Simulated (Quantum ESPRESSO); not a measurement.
System: TlBiSe$_{2}$, space group R-3m (No. 166), 4 atoms in the primitive cell.

```cif
data_structure
_symmetry_space_group_name_H-M 'R-3m:H'
_symmetry_Int_Tables_number 166
_cell_length_a 4.2823
_cell_length_b 4.2823
_cell_length_c 22.7549
_cell_angle_alpha 90.000
_cell_angle_beta 90.000
_cell_angle_gamma 120.000
_cell_volume 361.38
loop_
_atom_site_label
_atom_site_type_symbol
_atom_site_symmetry_multiplicity
_atom_site_Wyckoff_symbol
_atom_site_fract_x
_atom_site_fract_y
_atom_site_fract_z
_atom_site_occupancy
Bi1 Bi 3 a 0.00000 0.00000 0.00000 1
Tl1 Tl 3 b 0.66667 0.33333 0.83333 1
Se1 Se 6 c 0.33333 0.66667 0.92786 1
```

Method: PBEsol, PseudoDojo 0.4.1 SR PBEsol standard, no spin polarisation, no spin-orbit coupling, 7×7×7 k mesh, 1170 eV cutoff, Fermi-Dirac smearing of 0.05 eV (Quantum ESPRESSO 7.5).

What will the band structure look like? The path is Γ–L–B1|B–Z–Γ–X|Q–F|P1–Z|L–P.

The material is gapped. The gap along this path is 0.13 eV and direct: both edges lie at Γ. The top valence level at Γ is a single band, not degenerate (spin aside). The top valence band spans 1.7 eV and the lowest conduction band 2.6 eV. The direct gaps are 1.96 eV at Z, 1.52 eV at P and 0.13 eV at Γ.

Spin-orbit coupling is left out, which matters for Bi, Tl and Se and can close so small a gap. With spin-orbit coupling the bands at Γ invert, which makes this a topological insulator. The cell comes from a database of computed structures, and whether it is the stable form of this composition wasn't checked. In reduced coordinates of the cell that was run, L is (0.5, 0, 0), B1 is (0.5, 0.184, −0.184), B is (0.816, 0.5, 0.184), Z is (0.5, 0.5, 0.5), X is (0.342, 0, −0.342), Q is (0.658, 0.342, 0), F is (0.5, 0.5, 0), P1 is (0.658, 0.658, 0.184) and P is (0.816, 0.342, 0.342).

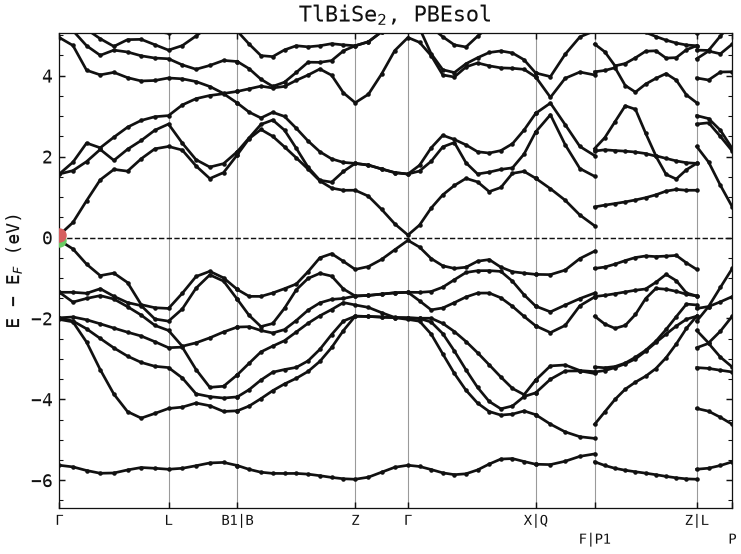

Band structure. Energies are counted from the Fermi level.

The PBEsol band structure behind this (4 atoms in its input) took 9.4 min of wall time on 2 MPI ranks of Intel Xeon 6975P-C (Granite Rapids). The host was shared, so the time is rough.
